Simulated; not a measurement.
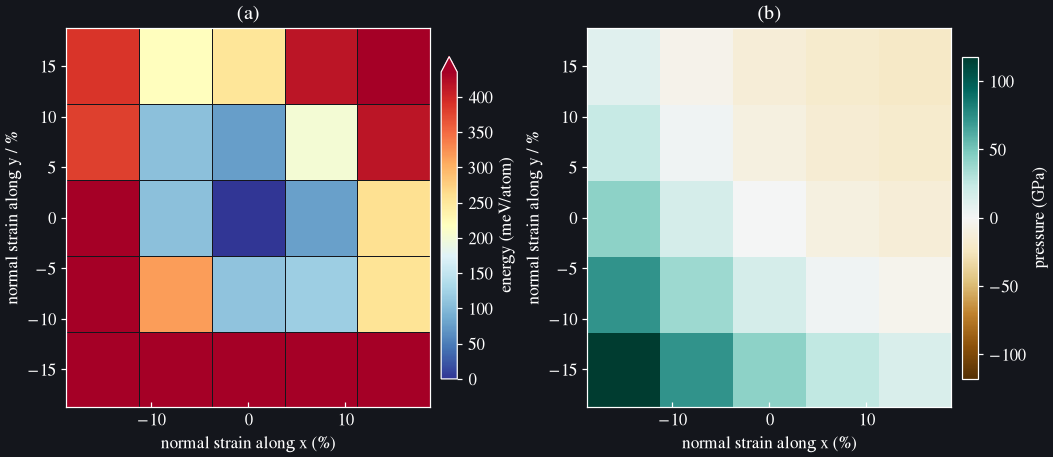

PtSe₂ (P-3m1, No. 164; 3 atoms in the cell). The energy is mapped over two homogeneous strains (x along [1 0 0], y along [1 2 0], z along [0 0 1] of the conventional cell). First axis: normal strain along x. Second axis: normal strain along y. Nothing is relaxed (fractional coordinates fixed). Grid: 5 × 5 points. Points are written as (first, second). Energies are in meV/atom, from the lowest grid point. The calculation used an electronic-structure code, DFT PBEsol+D3(BJ), scalar-relativistic, plane waves, PAW. Settings: cutoff 420 eV, k-mesh 12×12×8 in the order of the run's cell vectors, gaussian smearing 0.15 eV, no spin polarisation.

Panel (a) is the energy; panel (b) is the computed pressure, in GPa.

Drawn: one coloured cell a grid point, one colour for all values above the top of the scale.

Q: How does the pressure vary over the map, and what is it at the lowest grid point?

A: It runs from −21 GPa at (15.0 %, 15.0 %) to 118 GPa at (−15.0 %, −15.0 %). At the lowest grid point, (0.0 %, 0.0 %), it is 0 GPa.

```tsv
normal strain along y ↓, normal strain along x →	−15.0	−7.5	0.0	7.5	15.0
15.0	11	−5	−14	−19	−21
7.5	23	3	−9	−16	−19
0.0	43	16	0	−9	−14
−7.5	72	38	16	3	−4
−15.0	118	72	43	25	14
```

PAW datasets: the set soft_1.

Cost: the run behind this (3 atoms in its input) needed 11 min on one thread of Arm Neoverse V1. The command was `dft run input.yaml --threads 1 --pin off --max-ram 2048MiB --backend cpu --events-out ev --progress --plain --runs-dir out`. The host was shared, so the time is rough. The program was a development build.
